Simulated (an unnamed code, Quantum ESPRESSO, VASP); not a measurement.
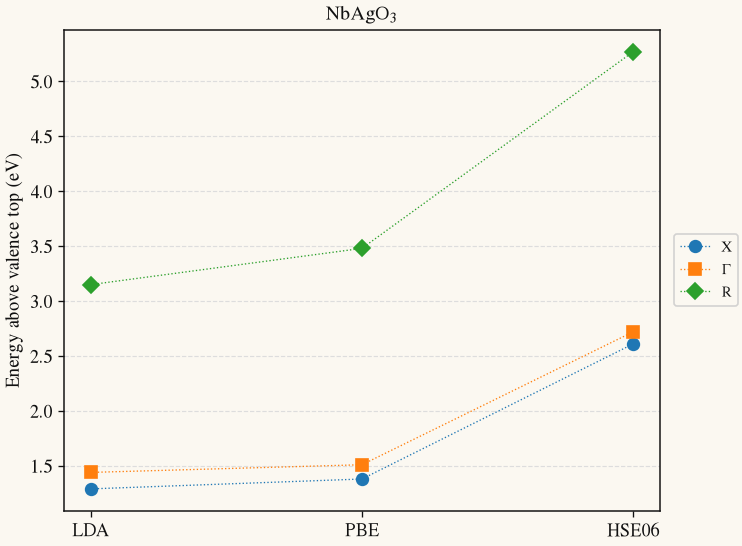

Lowest conduction level at each named k point, counted from the valence-band top at M, by several methods on one cell of cubic perovskite-type NbAgO3, space group Pm-3m, 5 atoms in the cell; cubic a = 4.024 Å. All runs are without spin-orbit coupling and carry no moments. The cell is at −4 GPa in PBE.

```csv
method,program,X (eV),Γ (eV),R (eV)
LDA,VASP,1.29,1.44,3.15
PBE,Quantum ESPRESSO,1.38,1.51,3.48
HSE06,unnamed code,2.61,2.72,5.27
```

> Estimate the PBE0 values. It was run as: PBE0, unnamed-code PAW, 6×6×6 k mesh, 420 eV cutoff, Fermi-Dirac smearing of 0.05 eV (unnamed code).

PBE0 keeps the long-range exact exchange that HSE06 screens off, so it lies above HSE06, here by 0.74 eV at X. PBE0 gives 3.35 eV at X, 3.46 eV at Γ and 6.03 eV at R, which is +1.97 eV from PBE at X.

> How do the methods rank at X?

From low to high: LDA 1.29, PBE 1.38, HSE06 2.61, PBE0 3.35 eV. Too close to rank are LDA against PBE (different programs, potentials, meshes and cutoffs).

> Do the methods agree on which of these conduction levels is lowest?

Yes: all put it at X.

Settings. LDA: VASP PAW LDA potentials, release 64 (Ag, Nb_sv, O), 8×8×8 k mesh, 520 eV cutoff, Gaussian smearing of 0.02 eV (VASP 6.6.1). PBE: SG15 PBE 1.2, 4×4×4 k mesh, 1197 eV cutoff, Fermi-Dirac smearing of 0.05 eV (Quantum ESPRESSO). HSE06: unnamed-code PAW, 6×6×6 k mesh, 420 eV cutoff, Fermi-Dirac smearing of 0.05 eV (unnamed code).

These are four of the 11 methods that were run on this cell. The runs come from different programs and meshes, which adds differences of its own. The cell comes from a database of computed structures, and whether it is the stable form of this composition wasn't checked. LDA, GGA and most meta-GGA functionals understate gaps. HSE06 and PBE0: the PAW data sets were made with another functional.

Wall-clock times with 5 atoms in the input: HSE06 band structure in the unnamed code, 70 s on one NVIDIA H100 GPU, with 2 threads; PBE0 band structure in the unnamed code, 95 s on one NVIDIA H100 GPU, with 2 threads. Each time covers all that its run computed. The hosts were shared with other jobs. The unnamed code was a development build. The version of Quantum ESPRESSO was 7.5.
